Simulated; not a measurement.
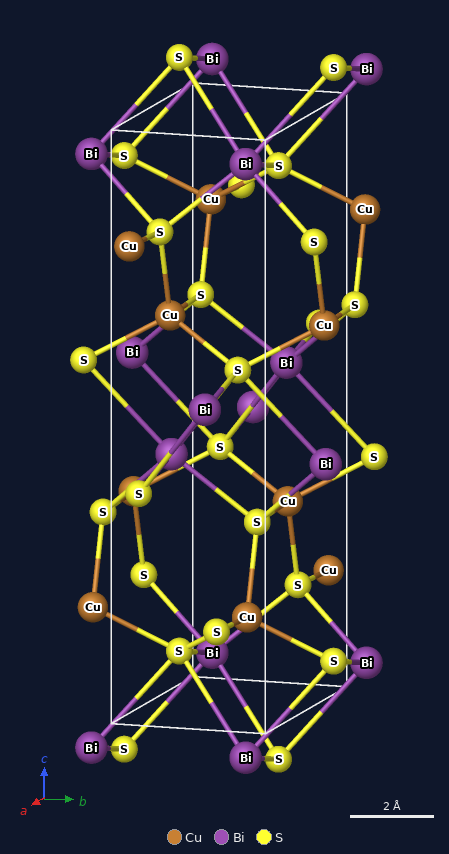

Ball-and-stick drawing of the structure, looking slightly off an axis. Lines trace the edges of the conventional unit cell. The bonded neighbours beyond the faces are included. Cell: a = 6.21 Å, b = 3.96 Å, c = 14.74 Å, α = 90.00°, β = 90.00°, γ = 90.00°.

The picture shows a structure as deposited in the Crystallography Open Database, scaled to 104.0 % of the listed volume; the geometry isn't optimised. It was run through an electronic-structure code as a DFT input.

### Give a description of the structure.

The formula is CuBiS2. Space group Pnma (No. 62), lattice primitive orthorhombic. Counting shared atoms by their share gives 4 Cu, 4 Bi, 8 S, or 16 atoms. Around each Cu lie four S in a tetrahedral arrangement at about 2.3 Å. Bi sits among five S in a distorted square pyramidal arrangement at about 2.6 to 3.2 Å. S takes two kinds of site: 4c with three Bi and two Cu (about 2.6 to 3.2 Å to Bi, 2.4 Å to Cu); 4c with two Cu and two Bi in a distorted tetrahedral arrangement (about 2.3 Å to Cu, 2.7 Å to Bi). The bonds build a three-dimensional framework.

Calculation details: unnamed code, DFT, PAW plane waves, PBE+U; plane waves up to 420 eV, a 4×7×2 k-point grid, cold smearing of 0.089 eV, U = 3.65 eV and J = 0.66 eV on Cu d, no spin polarisation.

### Is the electronic structure metallic or gapped?

A semiconductor at this level, with a gap of 0.92 eV on the k-mesh.

### List the Bader charges.

Cu +0.46 e; Bi +1.15 e; S -0.84 to -0.77 e.

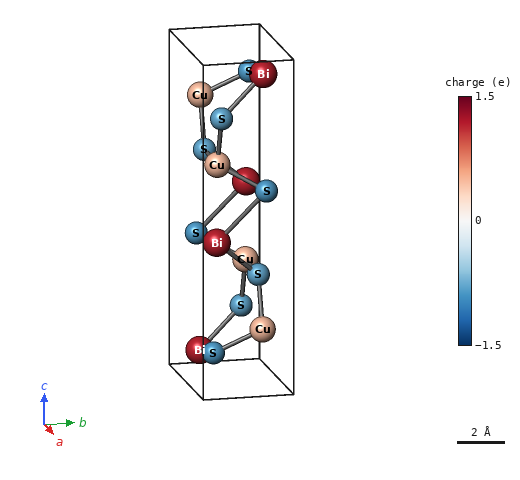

The atoms coloured by those charges. The run's cell of 16 atoms is drawn.

### Are forces and stress small enough to call this relaxed?

No. The largest force is 0.22 eV/Å, on S. The pressure is -0.1 GPa, close to zero. The stress isn't hydrostatic: its largest component is 0.7 GPa in size.

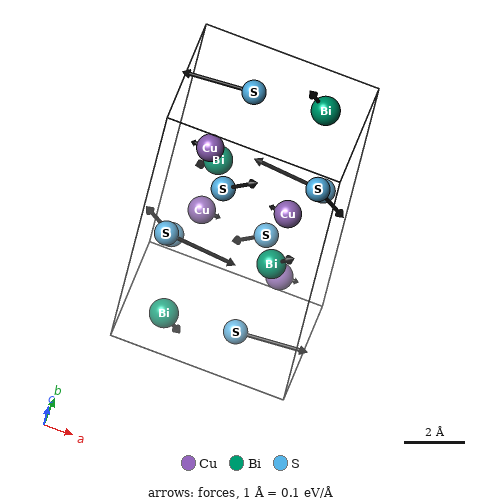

The forces as arrows. The run's cell of 16 atoms is drawn.

Cost: the run behind this (16 atoms in its input) needed 3.9 min (wall time) on one thread (processor not recorded). The program was a development build.
